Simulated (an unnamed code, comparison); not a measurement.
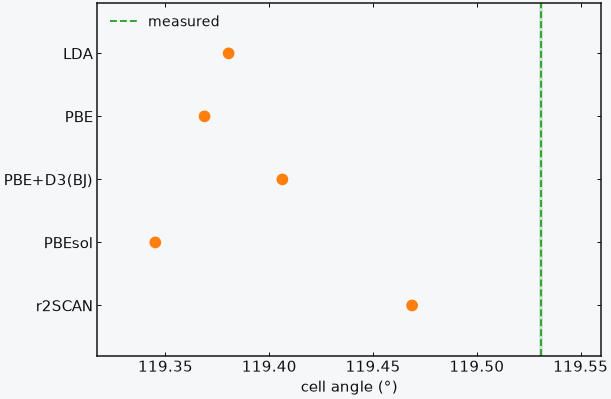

Plotted: cell angle beta by several levels of theory beside the measured value for NbAs₂ (monoclinic OsGe2-type), space group C2/m (No. 12).

How it was computed, with the unnamed code: density functional and related methods for the ideal system with static nuclei, beside a published experiment.

The measurement: powder XRD, Rietveld refinement; grown by chemical vapour transport.

Settings: LDA: 420 eV, k mesh 12×12×6, own relaxed cell; PBE: 420 eV, k mesh 12×12×6, own relaxed cell; PBE+D3(BJ): 420 eV, k mesh 12×12×6, own relaxed cell; PBEsol: 420 eV, k mesh 12×12×6, own relaxed cell; r2SCAN: 500 eV, k mesh 12×12×6, own relaxed cell.

What is the measured value?

Answer. The measured value is 119.531 ± 0.001 °.

Which level comes nearest, and how far is each from the measurement?

Answer. Nearest: r2SCAN. From nearest to farthest: r2SCAN 119.5 (−0.1); PBE+D3(BJ) 119.4 (−0.1); LDA 119.4 (−0.2); PBE 119.4 (−0.2); PBEsol 119.3 (−0.2) (values in °).

Do the levels err to one side?

Answer. All levels lie below the measurement.

Keep in mind: about the measurement: possible arsenic vacancies in the samples; measurement temperature not stated; about the measurement and the calculation: same monoclinic angle in the same C2/m setting; measured at unstated temperature, computed with static nuclei; runs made as convergence tests (coarser mesh, lower cutoff, thinner slab) are left out here.

Notes kept with the whole set of runs made for this paper; some concern runs or levels that aren't shown here:
- Warning in the output of PBE, cutoff lowered to 240 eV probe on 6×6×4, PBE, cutoff lowered to 240 eV relax on 12×12×6, PBE, cutoff lowered to 240 eV tightm on 12×12×6: Warning: basis.ecutwfc = 240 eV is below the records' recommended 420 eV, and the density's cutoff is lower with it unless basis.ecutrho_ratio is high enough to keep the records' density cutoff: compare with a run at a higher cutoff
- The levels marked 'coarse k mesh' or 'cutoff lowered' are unconverged on purpose, to show what the saving costs.
- The runs used are flagged as follows: the cutoff lies below the one recommended for the datasets (PBE, cutoff lowered to 240 eV probe on 6×6×4, PBE, cutoff lowered to 240 eV relax on 12×12×6, PBE, cutoff lowered to 240 eV tightm on 12×12×6).
- The levels differ in their occupations: smearing of 0.15 eV for PBE, coarse k mesh, PBE, cutoff lowered to 240 eV, PBE, PBEsol; smearing of 0.1 eV for LDA, PBE+D3(BJ), r2SCAN.

Wall-clock times with 6 atoms in the input, where recorded: PBEsol single point, 3.6 s on 4 threads; PBE single point (2 runs), 3.4 to 6.8 s each on 2 threads; PBE+D3(BJ) cell relaxation, 92 s on 4 threads; PBE cell relaxation (5 runs), 23 s to 7.1 min each on 2 to 4 threads; PBEsol cell relaxation (2 runs), 1.8 to 2.2 min each on 4 threads; LDA cell relaxation, 2.1 min on 4 threads; r2SCAN cell relaxation, 3.7 min on 4 threads. They ran on various Arm Neoverse and Intel Xeon processors. Launch command of the longest: `dft run input.yaml --threads 2 --pin off --max-ram 5120MiB --backend cpu --events-out ev --progress --plain --runs-dir out`. Each time covers all that its run computed. The hosts were shared, so the times are rough. The unnamed code was a development build.
